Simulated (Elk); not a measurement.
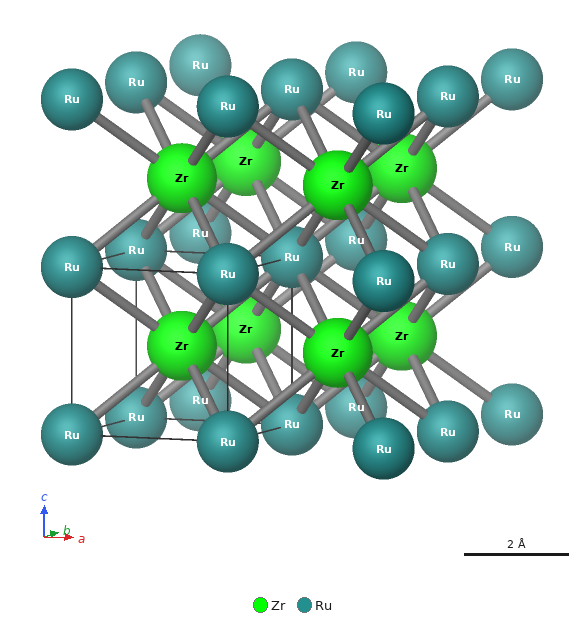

*The input geometry (ball-and-stick view of the cell of the calculation, repeated 2 × 2 × 2, seen slightly off an axis).*

Near neighbours in the crystal (not all of them lie inside the picture): Zr has 8 Ru at 2.82 Å; Ru has 8 Zr at 2.82 Å.

**Run report: ZrRu, single-point calculation**

- system: ZrRu (Pm-3m, 2 atoms in the cell)
- method: DFT, PBEsol, all-electron APW+lo, Dirac cores, scalar-relativistic bands; ground state, no spin polarisation (Elk 11.2.3 (patched build))

The structure derives from an entry of the Crystallography Open Database.

## Standard output
```
┌─────────────────────────────────┐
│ Elk code version 11.2.3 started │
└─────────────────────────────────┘

Info(readinput): the functional depends on the density's gradient
 twice the muffin-tin radial points are taken where nrmtscf is not given

┌──────────────────┐
│ Current task : 0 │
└──────────────────┘

Info(findsymcrys): atomic basis shift (lattice) :
  0.5000000000      0.5000000000      0.5000000000
See GEOMETRY.OUT for new atomic positions

┌──────────────────┐
│ Elk code stopped │
└──────────────────┘
```

## INFO.OUT (set-up, first and last loops)
```
┌─────────────────────────┐
│ Elk code version 11.2.3 │
└─────────────────────────┘

All units are atomic (Hartree, Bohr, etc.)

┌─────────────────────────────────────────────────┐
│ Ground-state run starting from atomic densities │
└─────────────────────────────────────────────────┘

Lattice vectors :
   6.147279083       0.000000000       0.000000000
   0.000000000       6.147279083       0.000000000
   0.000000000       0.000000000       6.147279083

Reciprocal lattice vectors :
   1.022108354       0.000000000       0.000000000
   0.000000000       1.022108354       0.000000000
   0.000000000       0.000000000       1.022108354

Unit cell volume      :    232.2997760
Brillouin zone volume :    1.067802207

Muffin-tin inner radius fraction :   0.1000000000E-01

Nuclei treated as point charges

Species : 1 (Zr)
 parameters loaded from : Zr.in
 name : zirconium
 nuclear charge    :   -40.00000000
 electronic charge :    40.00000000
 atomic mass :    166291.1793
 muffin-tin radius :    2.450000000
 number of radial points in muffin-tin :    897
 inner part over the whole radius :   0.9579771198E-02
 number on inner part of muffin-tin    :    641
 approximate nuclear radius :   0.8202877663E-04
 number of mesh points to nuclear radius :    329
 atomic positions (lattice), magnetic fields (Cartesian) :
  1 :   0.00000000  0.00000000  0.00000000    0.00000000  0.00000000  0.00000000

Species : 2 (Ru)
 parameters loaded from : Ru.in
 name : ruthenium
 nuclear charge    :   -44.00000000
 electronic charge :    44.00000000
 atomic mass :    184239.3393
 muffin-tin radius :    2.450000000
 number of radial points in muffin-tin :    897
 inner part over the whole radius :   0.9450214413E-02
 number on inner part of muffin-tin    :    641
 approximate nuclear radius :   0.8462081736E-04
 number of mesh points to nuclear radius :    333
 atomic positions (lattice), magnetic fields (Cartesian) :
  1 :   0.50000000  0.50000000  0.50000000    0.00000000  0.00000000  0.00000000

Total number of atoms per unit cell :    2
Total muffin-tin volume :    123.2017447
 ratio of muffin-tin to unit cell volume :   0.5303567091

Spin treatment :
 spin-unpolarised

Number of Bravais lattice symmetries :   48
Number of crystal symmetries         :   48
Crystal has inversion symmetry
Real symmetric eigensolver will be used

k-point grid :      8     8     8
k-point offset :    0.000000000       0.000000000       0.000000000
k-point set is reduced with full crystal symmetry group
Total number of k-points :       35

Muffin-tin radius times maximum |G+k| :    7.500000000
 using average radius
Maximum |G+k| for APW functions       :    3.061224490
Maximum (1/2)|G+k|²                   :    4.685547688
Maximum |G| for potential and density :    14.00000000
Constant for pseudocharge density :    9
 order of it for each species :   16  16
 order of it for pair densities of each species (exact exchange by exxq0 0: 17) :   11  11
Radial integration step length :    4

G-vector grid sizes :     28    28    28
Number of G-vectors :    10827

Maximum angular momentum used for
 APW functions            :    9
 outer part of muffin-tin :    7
 inner part of muffin-tin :    2

Total nuclear charge    :   -84.00000000
Total core charge       :    56.00000000
Total valence charge    :    28.00000000
Total excess charge     :    0.000000000
Total electronic charge :    84.00000000

Effective Wigner radius, rₛ :   0.8707502982

Number of empty states         :     10
Total number of valence states :     25
Total number of core states    :     56

Third-order local-orbitals added for an l without core states : T
Total number of local-orbitals :     31

Exchange-correlation functional :     22     0     0
 PBEsol, Phys. Rev. Lett. 100, 136406 (2008)
 gradient requirement :    1
 generalised gradient approximation (GGA)

Smearing type :    3
 Fermi-Dirac
Smearing width :   0.1000000000E-02
Effective electronic temperature (K) :    315.7750248

Mixing type :    3
 Broyden mixing, J. Phys. A: Math. Gen. 17, L317 (1984)

Kohn-Sham potential initialised from atomic data

┌──────────────────────────────┐
│ Self-consistent loop started │
└──────────────────────────────┘

┌─────────────────┐
│ Loop number : 1 │
└─────────────────┘

Energies :
 Fermi                       :     0.29144593624061
 sum of occupied eigenvalues :     -4831.1053795381
 electron kinetic            :      8420.2276614208
 core electron kinetic       :      8228.4695382277
 Coulomb                     :     -16304.282530421
 Coulomb potential           :     -12939.531519427
 nuclear-nuclear             :     -1045.6250909394
 electron-nuclear            :     -17606.229346482
 Hartree                     :      2347.5719069995
 Madelung                    :     -9834.5167707079
 xc potential                :     -311.80152153186
 exchange                    :     -238.30222921036
 correlation                 :     -4.9688851510967
 electron entropic           :    -0.68783471072219E-04
 total energy                :     -8127.3260521456

Charges :
 core                        :    56.00000000
 valence                     :    28.00000000
 interstitial                :    4.251119022
 muffin-tins (core leakage)
  species : 1 (Zr)
   atom 1                    :    37.97276279     (  0.7745625044E-05)
  species : 2 (Ru)
   atom 1                    :    41.77611819     ( -0.9901029188E-06)
 total in muffin-tins        :    79.74888098
 total calculated charge     :    83.99976709
 total charge                :    84.00000000
 error                       :   0.2329071067E-03

[... loops left out ...]

┌──────────────────┐
│ Loop number : 17 │
└──────────────────┘

Energies :
 Fermi                       :     0.42379645777559
 sum of occupied eigenvalues :     -4824.2212201575
 electron kinetic            :      8428.7325230182
 core electron kinetic       :      8228.8806169784
 Coulomb                     :     -16311.680881988
 Coulomb potential           :     -12932.602203864
 nuclear-nuclear             :     -1045.6250909394
 electron-nuclear            :     -17628.526708622
 Hartree                     :      2362.4709175733
 Madelung                    :     -9845.3797800562
 xc potential                :     -320.35153931137
 exchange                    :     -238.88237507619
 correlation                 :     -4.9702278557778
 electron entropic           :    -0.11204982344425E-03
 total energy                :     -8126.8010739519

Charges :
 core                        :    56.00000000
 valence                     :    28.00000000
 interstitial                :    3.776676605
 muffin-tins (core leakage)
  species : 1 (Zr)
   atom 1                    :    37.66364861     (  0.7305681432E-05)
  species : 2 (Ru)
   atom 1                    :    42.55967478     ( -0.9999521637E-06)
 total in muffin-tins        :    80.22332340
 total calculated charge     :    83.99970699
 total charge                :    84.00000000
 error                       :   0.2930115193E-03

┌──────────────────────────────┐
│ Self-consistent loop stopped │
└──────────────────────────────┘

Wrote STATE.OUT
```

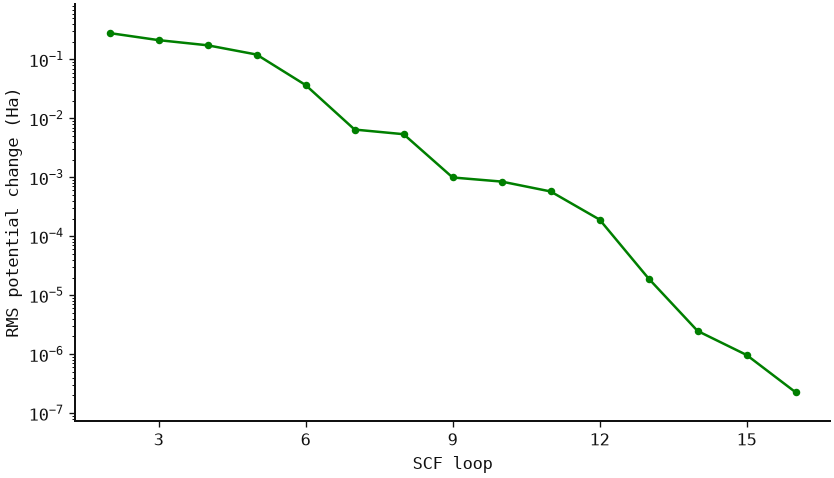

*Convergence of the self-consistent field: RMS potential change against the SCF loop.*

The residual falls at every step.

This output came from the following input.

## The input (elk.in)
```
tasks
  0

xctype
  22

rgkmax
  7.5

gmaxvr
  14.0

lmaxapw
  9

lmaxo
  7

lmaxi
  2

nrmtscf
  1.5

lradstp
  4

nempty
  5

epspot
  1e-06

epsengy
  0.0001

maxscl
  150

swidth
  0.001

sppath
  './'

avec
  6.14727908341 0.00000000000 0.00000000000
  0.00000000000 6.14727908341 0.00000000000
  0.00000000000 0.00000000000 6.14727908341

atoms
  2
  'Zr.in'
  1
  0.500000000000 0.500000000000 0.500000000000   0.000 0.000 0.000
  'Ru.in'
  1
  0.000000000000 0.000000000000 0.000000000000   0.000 0.000 0.000

ngridk
  8 8 8
```

Launched with:
```bash
OMP_NUM_THREADS=1 elk
```

## Summary

```csv
quantity,value
outcome,converged
space group (tolerance 0.01 Å),Pm-3m (221)
total energy,−8126.801074 hartree
Fermi energy,0.423796 hartree
hardware,"1 thread of Intel Xeon (Granite Rapids), 64 GiB of memory available, shared host"
wall time,7.6 s
peak memory,0.06 GiB
```
